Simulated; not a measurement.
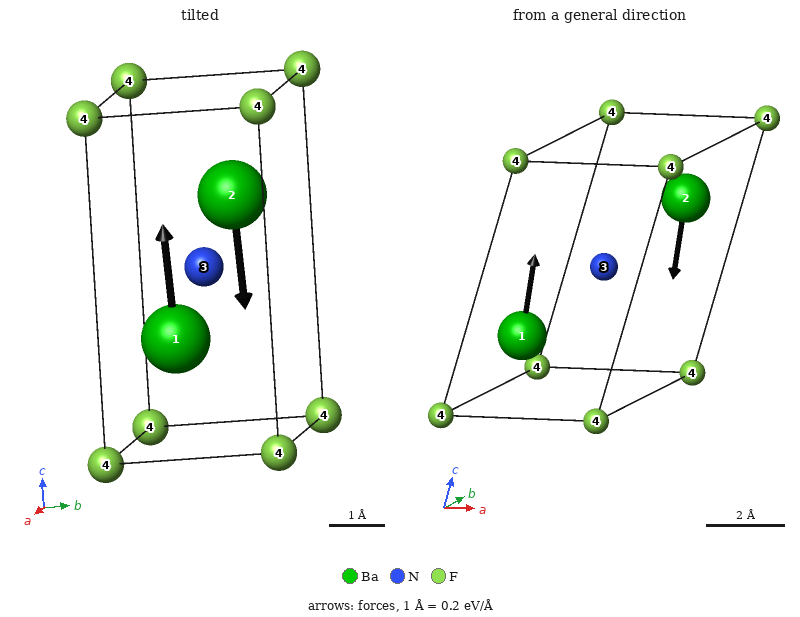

The crystal in a spheres-only representation, seen slightly off an axis and from a general direction. One cell (the run's own, in a reduced setting) is outlined, and atoms on its boundary appear in each equivalent place. The arrows are the computed forces on the atoms.

System: Ba$_{2}$NF. All computed values are from DFT PBE, scalar-relativistic, plane waves, PAW. Settings: 420 eV cutoff, k-points about 0.20 Å⁻¹ apart, Gaussian smearing of 0.05 eV, no spin polarisation.

Question: Has this structure been optimised to equilibrium?

Answer: No. The atoms still feel forces of up to about 0.33 eV/Å, far above a usual threshold of 0.01 to 0.03 eV/Å.

Question: Which atom carries the strongest force?

Answer: Ba1 and Ba2, about 0.33 eV/Å.

The cell started as a structure listed in the Materials Project. The cell was then strained or its atoms displaced on purpose. An electronic-structure calculation with the program was run on it.

The PBE single point behind this (4 atoms in its input) took 9.2 s of wall time on one thread (processor not recorded). The program was a development build.
